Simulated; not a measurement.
Structure data:

```cif
data_structure
_symmetry_space_group_name_H-M 'P 1'
_symmetry_Int_Tables_number 1
_cell_length_a 3.1123
_cell_length_b 3.1123
_cell_length_c 25.1651
_cell_angle_alpha 90.000
_cell_angle_beta 90.000
_cell_angle_gamma 120.000
_cell_volume 211.11
loop_
_atom_site_label
_atom_site_type_symbol
_atom_site_fract_x
_atom_site_fract_y
_atom_site_fract_z
_atom_site_occupancy
In1 In 0.00000 0.00000 0.00000 1
In2 In 0.66667 0.33333 0.11433 1
In3 In 0.00000 0.00000 0.21900 1
In4 In 0.66667 0.33333 0.33333 1
In5 In 0.33333 0.66667 0.44766 1
In6 In 0.66667 0.33333 0.55234 1
In7 In 0.33333 0.66667 0.66667 1
In8 In 0.00000 0.00000 0.78100 1
In9 In 0.33333 0.66667 0.88567 1
```

### Give a crystallographic description of this input.

The element is indium. Space group: R-3m (No. 166). Lattice: rhombohedral (trigonal R). The cell holds nine atoms. Each In atom has twelve In at 3.11 to 3.39 Å around it. The bonds build a three-dimensional framework.

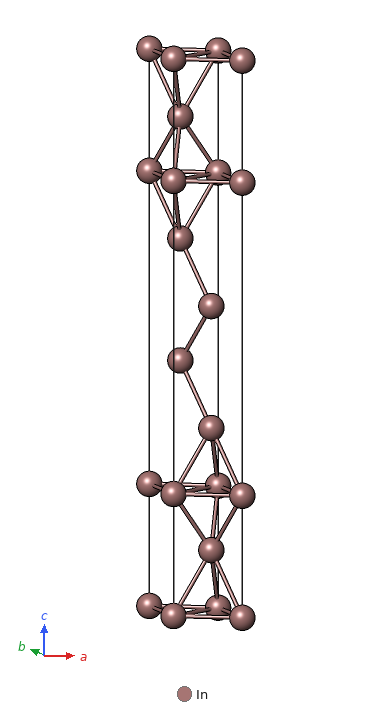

The figure gives a ball-and-stick picture of the atoms, viewed slightly off an axis. The edges of the conventional unit cell are marked. Colours: indium brown.

The structure comes from a structure listed in the Materials Project. The cell was then strained or its atoms displaced on purpose. An electronic-structure calculation with the program was run on it.

At this level of theory the cell isn't at rest (compressed, at 9 GPa), so its distances can differ from those at equilibrium, the more so the softer the solid.

Timing: the PBE single point behind this (3 atoms in its input) took 32 s (wall time) on one thread (processor not recorded). The command was `dft run input.yaml --threads 1 --pin off --max-ram 1331MiB --backend cpu --events-out ev --progress --plain --runs-dir out`. The program was a development build.
